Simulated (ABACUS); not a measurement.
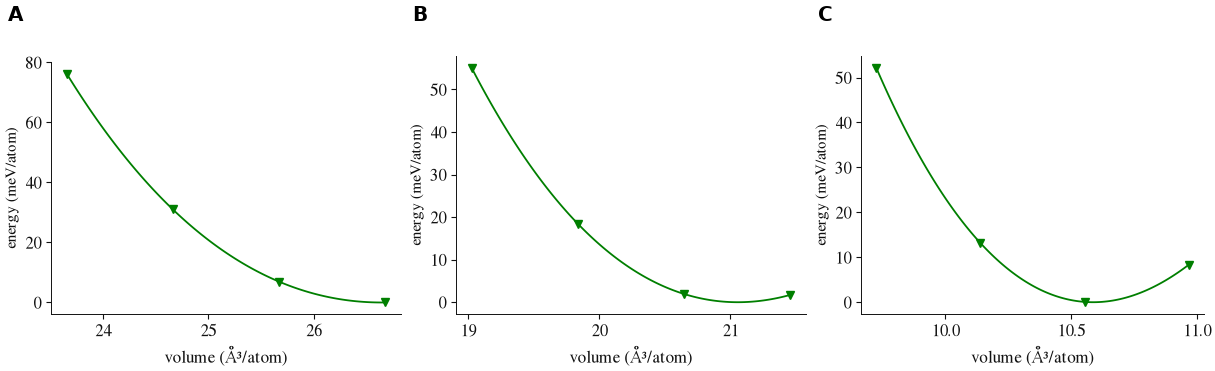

Each panel shows the energy against volume for one of these solids: GaP, F-43m (No. 216); InP, F-43m (No. 216); SiC, F-43m (No. 216).

Computed with ABACUS 3.10.1: DFT in plane waves or numerical atomic orbitals with pseudopotentials, no spin polarisation; energies at scaled volumes of the given cell, shape and fractions fixed, counted from the fit's minimum, third-order Birch-Murnaghan fit. Level: BP86.

Q: Which panel belongs to which solid?

A: A is InP (energy from 0.01 meV/atom to 76.23 meV/atom, V0 26.64 Å³/atom, B0 58.6 GPa); B is GaP (energy from 1.71 meV/atom to 55.06 meV/atom, V0 21.06 Å³/atom, B0 75 GPa); C is SiC (energy from 0.07 meV/atom to 52.16 meV/atom, V0 10.59 Å³/atom, B0 207 GPa).

For InP, limits of the calculation: the fit and the printed pressures may not fully agree, or the minimum may lie near the end of the range.

Cost: 14 of the runs behind this (BP86 equation of state; inputs of 2 atoms) took 1.9 to 24 s of wall time each (median 4 s), on 4 MPI ranks of various AMD EPYC and Intel Xeon processors. The hosts were shared, so the times are rough.
